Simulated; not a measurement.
Take the following structure.

```
CELL_PARAMETERS angstrom
3.80467 0.00000 0.00000
-1.90234 3.29494 0.00000
0.00000 0.00000 6.15400
ATOMIC_POSITIONS crystal
Na 0.33333 0.66667 0.25000
Na 0.66667 0.33333 0.75000
```

Question: What does this file describe?

Answer: The element is sodium. It is primitive hexagonal, space group P6_3/mmc (No. 194). The structure is of the kind named hexagonal close-packed (Mg type). The cell holds two atoms. Na is linked to twelve Na in an anticuboctahedral arrangement at 3.78 to 3.80 Å. The bonds build a three-dimensional framework.

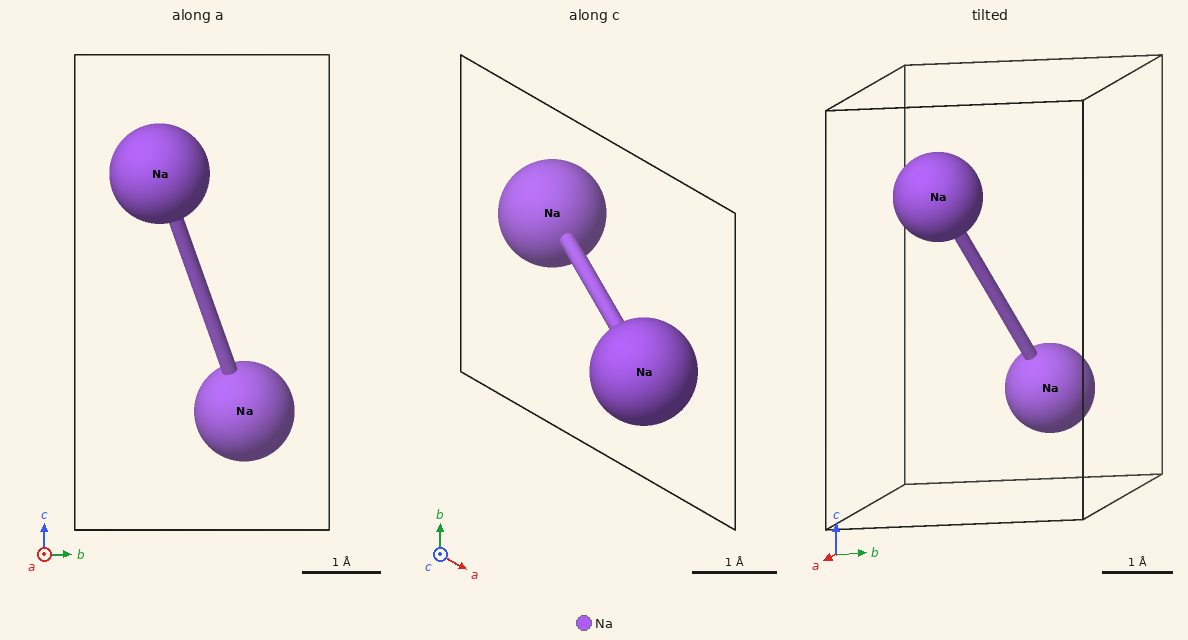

Ball-and-stick representation of a periodic structure, projected along the a axis, along the c axis and slightly off an axis. The parallelepiped is the conventional unit cell.

The cell started as a measured structure from the Crystallography Open Database. The cell was then strained or its atoms displaced on purpose. A calculation with the program used it as input.

The run behind this (2 atoms in its input) took 6.1 s of wall time on one thread of Arm Neoverse V2, with a peak memory of 0.32 GiB. The host was shared, and the program was a development build.
